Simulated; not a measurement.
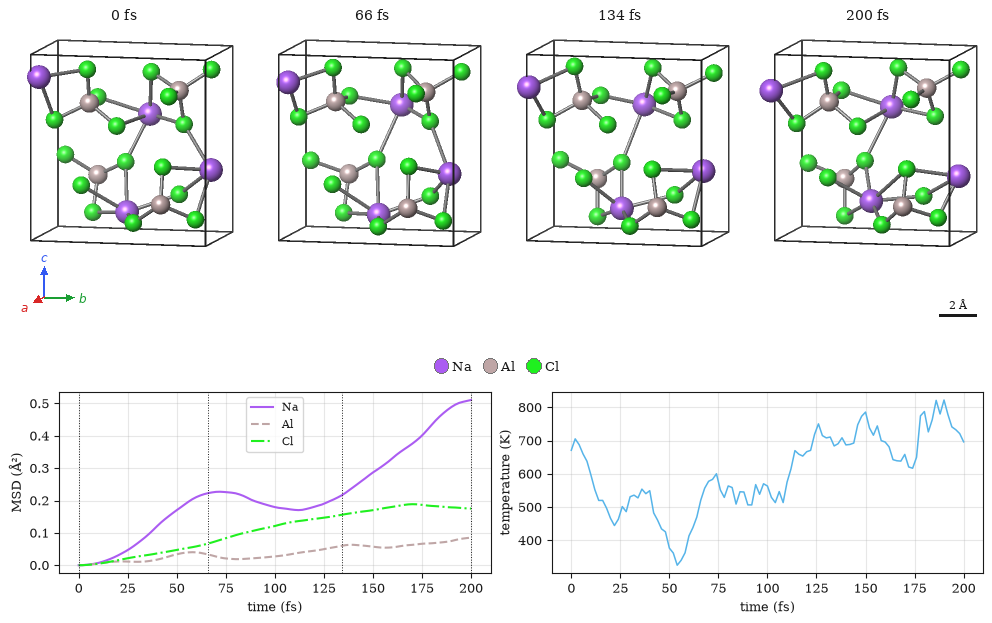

A Born-Oppenheimer molecular dynamics run of a 24-atom cell of NaAlCl4 (set up in P2_12_12_1), 200 fs long. Frames and the history of the run. Style: ball-and-stick. Shown: the simulation cell, slightly off an axis. Bonds to atoms that aren't drawn are left out.

Theory: DFT PBE, scalar-relativistic, plane waves, PAW. Settings: plane-wave cutoff 420 eV; k-point mesh 2 × 1 × 1; Fermi-Dirac smearing 0.05 eV; low-accuracy preset; Langevin thermostat (NVT); set temperature 700 K; time step 2 fs; friction 0.01 per fs.

The input:
```yaml
accuracy: low
crystal:
  lattice:
    - [6.167, 0.0, 0.0]
    - [0.0, 9.886, 0.0]
    - [0.0, 0.0, 10.322]
  atoms:
    - { symbol: Na, position: [0.06112, 0.53647, 0.62466] }
    - { symbol: Na, position: [0.56112, 0.96353, 0.37534] }
    - { symbol: Na, position: [0.43888, 0.46353, 0.12466] }
    - { symbol: Na, position: [0.93888, 0.03647, 0.87534] }
    - { symbol: Al, position: [0.54293, 0.26429, 0.71226] }
    - { symbol: Al, position: [0.04293, 0.23571, 0.28774] }
    - { symbol: Al, position: [0.95707, 0.73571, 0.21226] }
    - { symbol: Al, position: [0.45707, 0.76429, 0.78774] }
    - { symbol: Cl, position: [0.19719, 0.25874, 0.71786] }
    - { symbol: Cl, position: [0.69719, 0.24126, 0.28214] }
    - { symbol: Cl, position: [0.30281, 0.74126, 0.21786] }
    - { symbol: Cl, position: [0.80281, 0.75874, 0.78214] }
    - { symbol: Cl, position: [0.64043, 0.4355, 0.60152] }
    - { symbol: Cl, position: [0.14043, 0.0645, 0.39848] }
    - { symbol: Cl, position: [0.85957, 0.5645, 0.10152] }
    - { symbol: Cl, position: [0.35957, 0.9355, 0.89848] }
    - { symbol: Cl, position: [0.67542, 0.27257, 0.90367] }
    - { symbol: Cl, position: [0.17542, 0.22743, 0.09633] }
    - { symbol: Cl, position: [0.82458, 0.72743, 0.40367] }
    - { symbol: Cl, position: [0.32458, 0.77257, 0.59633] }
    - { symbol: Cl, position: [0.67663, 0.08503, 0.62726] }
    - { symbol: Cl, position: [0.17663, 0.41497, 0.37274] }
    - { symbol: Cl, position: [0.82337, 0.91497, 0.12726] }
    - { symbol: Cl, position: [0.32337, 0.58503, 0.87274] }
basis:
  ecutwfc: 420.0
kpoints:
  mp_grid: { grid: [2, 1, 1] }
hamiltonian:
  xc: pbe
scf:
  occupations: { method: fermi_dirac, width: 0.05 }
  lower_state_search: "off"
md:
  timestep: 2
  n_steps: 100
  ensemble: nvt_langevin
  temperature: 700.0
  initial_velocities: maxwell_boltzmann
  seed: 732293
  friction: 0.01
```

Launched with:
```bash
dft run input.yaml --threads 1 --pin off --max-ram 3072MiB --backend cpu --events-out ev --progress --plain --runs-dir out
```

Question: Describe the run.

Answer: In the second half of the run the atoms are, in the root-mean-square, this far from where they began (common drift taken out): Na 0.55 Å, Cl 0.40 Å, Al 0.24 Å. Against the typical shortest distance between atoms in the first frame, about 2.1 Å these are large excursions, but over 200 fs one can't yet tell strong vibration from the start of diffusion. The mean temperature in the second half is 689 K (standard deviation 74 K). The potential energy in the second half lies on average 81.6 meV per atom above the first frame.

Limits of the set-up: the program's low-accuracy preset was used.

The run took 11 min on 1 thread of Arm Neoverse V1 (shared host), peak memory 0.86 GiB.
